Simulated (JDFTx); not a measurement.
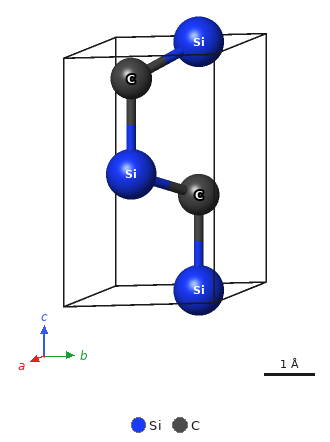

The input geometry (ball-and-stick view of the cell of the calculation, seen slightly off an axis).

**Single-point calculation, with input and output: SiC**

- system: SiC (P6₃mc, 4 atoms in the cell)
- method: Kohn-Sham DFT of a periodic cell, PBE, PseudoDojo-SR-PBE-0.5-standard, no spin polarisation (JDFTx 1.7.0 (patched build))

The structure derives from an entry of the Crystallography Open Database.

**What the program printed**
```
*************** JDFTx 1.7.0 (patched build) ***************

Input parsed successfully to the following command list (including defaults):
[... the input with its defaults ...]

---------- Setting up symmetries ----------

Found 24 point-group symmetries of the bravais lattice
Found 12 space-group symmetries with basis
Applied RMS atom displacement 3.35602e-10 bohrs to make symmetries exact.

---------- Initializing the Grid ----------
R =
[       5.8128      -2.9064            0  ]
[            0      5.03403            0  ]
[            0            0      9.53934  ]
unit cell volume = 279.138
G =
[    1.08092   0.624071         -0  ]
[          0    1.24814          0  ]
[          0         -0   0.658661  ]
Minimum fftbox size, Smin = [  48  48  80  ]
Chosen fftbox size, S = [  48  48  80  ]

---------- Initializing tighter grid for wavefunction operations ----------
R =
[       5.8128      -2.9064            0  ]
[            0      5.03403            0  ]
[            0            0      9.53934  ]
unit cell volume = 279.138
G =
[    1.08092   0.624071         -0  ]
[          0    1.24814          0  ]
[          0         -0   0.658661  ]
Minimum fftbox size, Smin = [  36  36  56  ]
Chosen fftbox size, S = [  36  36  56  ]

---------- Exchange Correlation functional ----------
Initalized PBE GGA exchange.
Initalized PBE GGA correlation.

---------- Setting up pseudopotentials ----------
Width of ionic core gaussian charges (only for fluid interactions / plotting) set to 0

Reading pseudopotential file 'pseudo/Si.upf':
  'Si' pseudopotential, 'PBE' functional
  Generated using ONCVPSP code by D. R. Hamann
  4 valence electrons, 2 orbitals, 6 projectors, 1001 radial grid points, with lMax = 2
    3S    l: 0   occupation:  2.0   eigenvalue: -0.397365
    3P    l: 1   occupation:  2.0   eigenvalue: -0.149981
  Core radius for overlap checks: 1.86 bohrs.

Reading pseudopotential file 'pseudo/C.upf':
  'C' pseudopotential, 'PBE' functional
  Generated using ONCVPSP code by D. R. Hamann
  4 valence electrons, 2 orbitals, 4 projectors, 1001 radial grid points, with lMax = 1
    2S    l: 0   occupation:  2.0   eigenvalue: -0.505335
    2P    l: 1   occupation:  2.0   eigenvalue: -0.194238
  Core radius for overlap checks: 1.21 bohrs.

Initialized 2 species with 4 total atoms.

Folded 1 k-points by 5x5x2 to 50 k-points.

---------- Setting up k-points, bands, fillings ----------
Reduced to 10 k-points under symmetry.
Computing the number of bands and number of electrons
Calculating initial fillings.
nElectrons:  16.000000   nBands: 14   nStates: 10

----- Setting up reduced wavefunction bases (one per k-point) -----
average nbasis = 3499.340 , ideal nbasis = 3500.169

---------- Setting up ewald sum ----------
Optimum gaussian width for ewald sums = 2.069378 bohr.
Real space sum over 1089 unit cells with max indices [  5  5  4  ]
Reciprocal space sum over 2873 terms with max indices [  6  6  8  ]

---------- Allocating electronic variables ----------
Initializing wave functions:  linear combination of atomic orbitals
Si pseudo-atom occupations:   s ( 2 )  p ( 2 )
C pseudo-atom occupations:   s ( 2 )  p ( 2 )
	FillingsUpdate:  mu: +0.540239267  nElectrons: 16.000000
LCAOMinimize: Iter:   0  F: -19.0441189050813584  |grad|_K:  1.687e-02  alpha:  1.000e+00
	FillingsUpdate:  mu: +0.453546411  nElectrons: 16.000000
LCAOMinimize: Iter:   1  F: -19.2299202986174791  |grad|_K:  3.781e-04  alpha:  4.293e-01  linmin: -5.916e-01  cgtest:  9.180e-01
LCAOMinimize: Encountered beta<0, resetting CG.
[... 5 lines of inner loops ...]
LCAOMinimize: Iter:   4  F: -19.2300221609116058  |grad|_K:  2.687e-07  alpha:  8.005e-01  linmin:  1.605e-04  cgtest:  4.214e-03
	FillingsUpdate:  mu: +0.451071507  nElectrons: 16.000000
LCAOMinimize: Iter:   5  F: -19.2300221609682467  |grad|_K:  8.829e-08  alpha:  5.448e-01  linmin:  1.080e-03  cgtest: -1.896e-03
LCAOMinimize: Converged (|Delta F|<1.000000e-06 for 2 iters).

-------- Electronic minimization -----------
Will mix electronic density at each iteration.
	FillingsUpdate:  mu: +0.451071507  nElectrons: 16.000000
	FillingsUpdate:  mu: +0.410955791  nElectrons: 16.000000
SCF: Cycle:  0   F: -19.396605363333535   dF: -1.666e-01   |Residual|: 8.593e-02   |deigs|: 6.778e-02
	FillingsUpdate:  mu: +0.408098926  nElectrons: 16.000000
SCF: Cycle:  1   F: -19.400346876497004   dF: -3.742e-03   |Residual|: 4.762e-02   |deigs|: 5.021e-03
	FillingsUpdate:  mu: +0.408992340  nElectrons: 16.000000
SCF: Cycle:  2   F: -19.400678481395037   dF: -3.316e-04   |Residual|: 8.105e-03   |deigs|: 1.689e-03
	FillingsUpdate:  mu: +0.410219109  nElectrons: 16.000000
SCF: Cycle:  3   F: -19.400754494737591   dF: -7.601e-05   |Residual|: 6.380e-03   |deigs|: 1.071e-03
	FillingsUpdate:  mu: +0.410120244  nElectrons: 16.000000
SCF: Cycle:  4   F: -19.400774641709827   dF: -2.015e-05   |Residual|: 1.560e-03   |deigs|: 1.605e-04
	FillingsUpdate:  mu: +0.410121433  nElectrons: 16.000000
SCF: Cycle:  5   F: -19.400775903410938   dF: -1.262e-06   |Residual|: 1.162e-03   |deigs|: 9.042e-05
	FillingsUpdate:  mu: +0.410205603  nElectrons: 16.000000
SCF: Cycle:  6   F: -19.400777266103667   dF: -1.363e-06   |Residual|: 2.767e-04   |deigs|: 7.143e-05
	FillingsUpdate:  mu: +0.410223342  nElectrons: 16.000000
SCF: Cycle:  7   F: -19.400777422825328   dF: -1.567e-07   |Residual|: 6.375e-05   |deigs|: 2.439e-05
	FillingsUpdate:  mu: +0.410221215  nElectrons: 16.000000
SCF: Cycle:  8   F: -19.400777462317773   dF: -3.949e-08   |Residual|: 1.464e-05   |deigs|: 1.799e-05
	FillingsUpdate:  mu: +0.410224340  nElectrons: 16.000000
SCF: Cycle:  9   F: -19.400777478975222   dF: -1.666e-08   |Residual|: 1.736e-05   |deigs|: 2.055e-05
	FillingsUpdate:  mu: +0.410223728  nElectrons: 16.000000
SCF: Cycle: 10   F: -19.400777483965769   dF: -4.991e-09   |Residual|: 1.614e-05   |deigs|: 2.266e-05
	FillingsUpdate:  mu: +0.410222485  nElectrons: 16.000000
SCF: Cycle: 11   F: -19.400777486570082   dF: -2.604e-09   |Residual|: 3.538e-06   |deigs|: 2.569e-05
	FillingsUpdate:  mu: +0.410222276  nElectrons: 16.000000
SCF: Cycle: 12   F: -19.400777487275640   dF: -7.056e-10   |Residual|: 1.854e-06   |deigs|: 2.563e-05
	FillingsUpdate:  mu: +0.410222060  nElectrons: 16.000000
SCF: Cycle: 13   F: -19.400777487608828   dF: -3.332e-10   |Residual|: 6.976e-07   |deigs|: 2.207e-05
SCF: Converged (|Delta E|<1.000000e-09 for 2 iters).

Setting wave functions to eigenvectors of Hamiltonian
Converging empty states (this may take a while):
EmptyStates: None of the convergence criteria satisfied.
|deigs|: 3.367e-04

# Stress tensor in Cartesian coordinates [Eh/a0^3]:
[ -0.000177995            0            0  ]
[            0 -0.000177995            0  ]
[            0            0 -2.75776e-05  ]

# Ionic positions in lattice coordinates:
ion Si   0.666666666666667   0.333333333333333   0.500000000000000 1
ion Si   0.333333333333333   0.666666666666667   0.000000000000000 1
ion C   0.666666666666667   0.333333333333333   0.885000000000000 1
ion C   0.333333333333333   0.666666666666667   0.385000000000000 1

# Forces in Cartesian coordinates:
force Si  -0.000000000000000  -0.000000000000000   0.014000437100691 1
force Si  -0.000000000000000  -0.000000000000000   0.014000437100691 1
force C   0.000000000000000   0.000000000000000  -0.013999592704985 1
force C  -0.000000000000000  -0.000000000000000  -0.013999592704985 1

# Energy components:
   Eewald =      -20.8945946025858653
       EH =        2.3778995415682411
     Eloc =       -6.7743554778284416
      Enl =        0.5141762248154587
      Exc =       -7.5641928893574404
 Exc_core =        1.1364993495173057
       KE =       11.8037903662619268
-------------------------------------
     Etot =      -19.4007774876088206
       TS =        0.0000000000000064
-------------------------------------
        F =      -19.4007774876088277

IonicMinimize: Iter:   0  F: -19.400777487608828  |grad|_K:  8.083e-03
IonicMinimize: None of the convergence criteria satisfied after 0 iterations.

#--- Lowdin population analysis ---
# oxidation-state Si +1.111 +1.111
# oxidation-state C -1.036 -1.036

Dumping 'run.eigStats' ...
	eMin: -0.217795 at state 0 ( [ +0.000000 +0.000000 +0.000000 ] spin 0 )
	HOMO: +0.360307 at state 0 ( [ +0.000000 +0.000000 +0.000000 ] spin 0 )
	mu  : +0.410222
	LUMO: +0.463822 at state 4 ( [ +0.000000 +0.400000 +0.000000 ] spin 0 )
	eMax: +0.740185 at state 5 ( [ +0.000000 +0.400000 +0.500000 ] spin 0 )
	HOMO-LUMO gap: +0.103515
	Optical gap  : +0.154186 at state 4 ( [ +0.000000 +0.400000 +0.000000 ] spin 0 )
WARNING: the last solve of the electrons (or of bands or displaced states from it) ended unconverged.
Done!
```

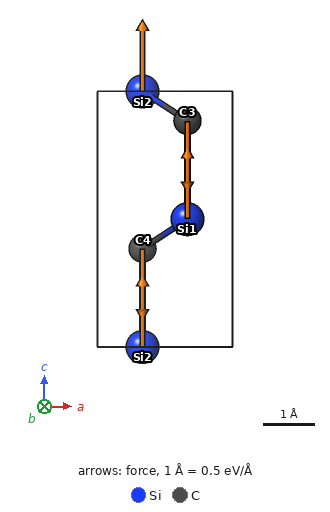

Forces on the atoms as orange arrows (ball-and-stick view of the cell of the calculation, along the b axis; atoms are numbered from 1 in the order of the input). The largest act on Si1, Si2 (0.72 eV/Å); C3, C4 (0.72 eV/Å). The geometry is not a stationary point of this energy.

The run was set up as follows.

**The input**
```
lattice \
    5.8127975593    -2.9063987797     0.0000000000 \
    0.0000000000     5.0340303534     0.0000000000 \
    0.0000000000     0.0000000000     9.5393374771
coords-type Lattice
ion Si     0.6666666667     0.3333333333     0.5000000000 1
ion Si     0.3333333333     0.6666666667     0.0000000000 1
ion C      0.6666666667     0.3333333333     0.8850000000 1
ion C      0.3333333333     0.6666666667     0.3850000000 1

ion-species pseudo/Si.upf
ion-species pseudo/C.upf
elec-cutoff 41 328
elec-ex-corr gga-PBE
kpoint-folding 5 5 2
elec-smearing Fermi 0.0018374661
elec-n-bands 14
electronic-SCF nIterations 100 energyDiffThreshold 1e-09
electronic-minimize nIterations 30 energyDiffThreshold 1e-7
converge-empty-states yes
forces-output-coords Cartesian

dump-name run.$VAR
dump End Ecomponents EigStats BandEigs Kpoints Forces Stress State
```

Command:
```bash
jdftx -c 1 -i SiC.in -o SiC.out
```

**Summary**

```json
{"quantity": "outcome", "value": "converged"}
{"quantity": "space group (tolerance 0.01 Å)", "value": "P6₃mc (186)"}
{"quantity": "electrons treated", "value": "16"}
{"quantity": "free energy", "value": "−527.9220 eV"}
{"quantity": "gap on the k-point mesh", "value": "2.82 eV"}
{"quantity": "pressure", "value": "3.76 GPa"}
{"quantity": "largest force (length of the vector)", "value": "0.720 eV/Å"}
{"quantity": "hardware", "value": "1 thread of Arm Neoverse V2, 24 GiB of memory available, shared host"}
{"quantity": "wall time", "value": "24 s"}
{"quantity": "peak memory", "value": "0.1 GiB"}
```

**Remarks**

Notes on the run: WARNING: the last solve of the electrons (or of bands or displaced states from it) ended unconverged. Points of doubt noted for this run: coarse mesh.
